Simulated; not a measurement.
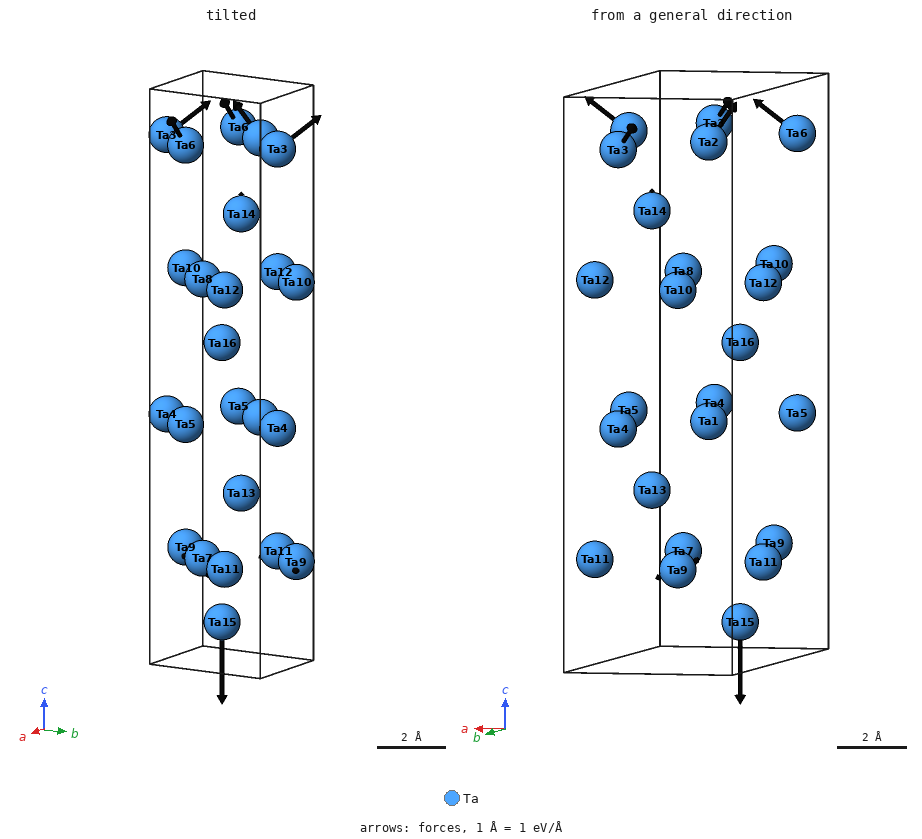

View slightly off an axis and from a general direction, drawn as a spheres-only model. The simulation cell is drawn as a box. The arrows are the computed forces on the atoms.

System: Ta. Calculation details: DFT PBEsol, scalar-relativistic, plane waves, PAW; a kinetic-energy cutoff of 420 eV, the zone sampled with 9×9×3 points, Gaussian smearing of 0.15 eV, no spin polarisation.

### Is the structure at a minimum of the energy?

No. The atoms still feel forces of up to about 2 eV/Å, far above a usual threshold of 0.01 to 0.03 eV/Å.

### Which atom carries the strongest force?

Ta15, about 2 eV/Å.

The model was built from a structure listed in the Materials Project. The crystal was then opened or pressed together across a cut. A calculation with the program used it as input.

The PBEsol single point behind this (16 atoms in its input) took 1.7 min on 2 threads of Intel Xeon Platinum 8259CL (Skylake/Cascade Lake), with a peak memory of 1.7 GiB. The host was shared with other jobs. The program was a development build.
